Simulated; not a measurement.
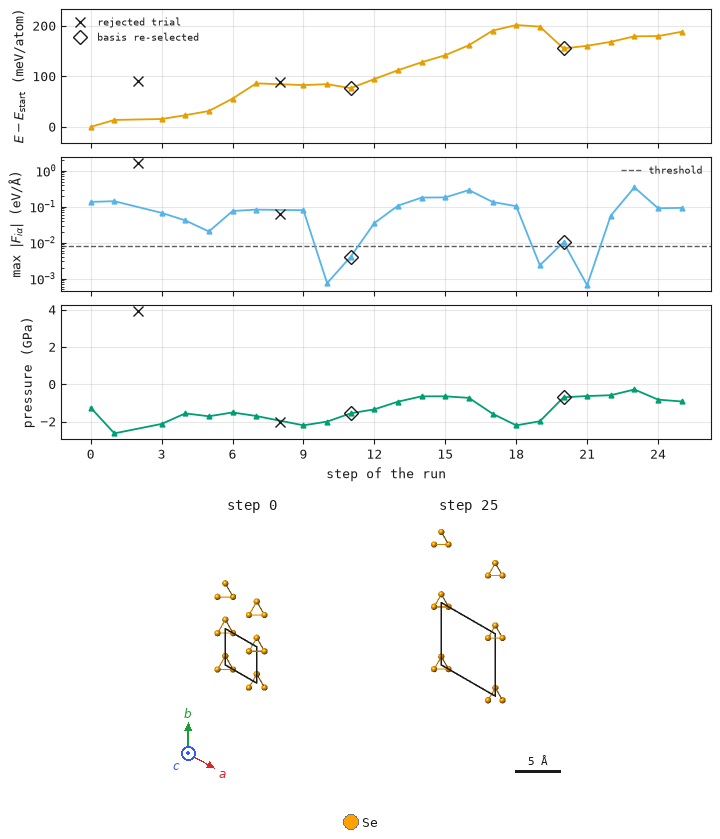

First and last geometry of a relaxation of solid Se (set up in P3_121), with the history of the run. Style: ball-and-stick. Shown: the cell of the calculation, repeated 1 × 2 × 1 with one cell outlined, along the c axis.

Case: relaxed at -2 GPa.

The calculation used an electronic-structure code, DFT PBEsol, scalar-relativistic, plane waves, PAW. (plane-wave cutoff 420 eV; k-point mesh 12 × 12 × 8; occupations gaussian; smearing width 0.02 eV; target pressure -2 GPa; no spin polarisation; cell and atoms relaxed; force threshold 0.008 eV/Å; at most 50 steps)

> Read the history and describe the run.

The run was cut off at its time limit before the relaxation converged, so the last structure is only a point on the way. The largest moves relative to the cell, 0.80 Å, are those of Se atoms. The drawn cell changes as follows: a = b 4.067 → 6.987 Å (+71.8 %), c 5.151 → 5.177 Å (+0.5 %); the volume changes by +196.6 %. Near-neighbour distances that change, for instance: Se–Se 3.197 → 5.898 Å, Se–Se 2.453 → 2.370 Å. Bond angles that change, for instance: Se–Se–Se 103.6° → 107.2°. The space group stays P3_121 (No. 152). Over 21 accepted moves (25 points after the start) the energy rises by 188 meV per atom. With the target pressure of -2 GPa, the enthalpy E + pV changes by −415 meV per atom. Largest force component: 0.14 eV/Å at the start, 0.093 eV/Å at the end. The pressure goes from −1.26 to −0.92 GPa. The line search rejected the trial steps at points 2, 8 of the run, counted from 0. At 2 points the geometry stayed and the basis and grid were re-selected for the new cell (energy shift of 43.3 meV per atom at most each time). The run took 19 min on 1 thread of Arm Neoverse V1 (shared host), peak memory 0.7 GiB.
